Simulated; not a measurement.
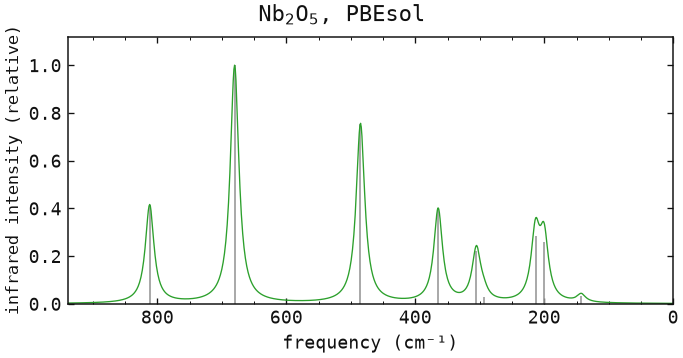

The figure shows the infrared spectrum of the zone-centre phonons for Nb₂O₅, space group C2/m (No. 12). Lines are broadened by Lorentzians of 16 cm⁻¹ full width; the spectrum is scaled to its strongest line. These are zero-field (TO) frequencies; inactive modes don't show.

Starting cell:
```
CELL_PARAMETERS angstrom
6.43409 -1.91019 0.01035
6.43409 1.91019 0.01035
-0.05176 0.00000 3.95815
ATOMIC_POSITIONS crystal
Nb 0.85338 0.85338 0.93766
Nb 0.14662 0.14662 0.06234
O 0.85110 0.85110 0.48680
O 0.14890 0.14890 0.51320
O 0.00000 0.00000 0.00000
O 0.68483 0.68483 0.00374
O 0.31517 0.31517 0.99626
```

Method: perturbation theory at the zone centre of a relaxed insulator, optical modes (intensities summed over a level), dielectric tensors and Born charges, a negative frequency is imaginary, spin-unpolarised plane waves. Level: PBEsol.

| setting | value |
| --- | --- |
| periodic directions | 3 |
| potentials | PAW |
| wave cutoff | 420 eV |
| k mesh | 6×6×6 |

### Which are the strongest infrared lines?

The strongest infrared line is at 680.4 cm⁻¹, followed by 485.1 (75 % of it), 812.1 (41 % of it) and 364.6 (39 % of it).

The PBEsol phonon run behind this took 5.2 min of wall time on 4 threads of Arm Neoverse V1, with a peak memory of 1.9 GiB. Command: `dft run input.yaml --threads 4 --pin off --max-ram 6451MiB --backend cpu --events-out ev --progress --plain --runs-dir out`. The host was shared with other jobs. The program was a development build.
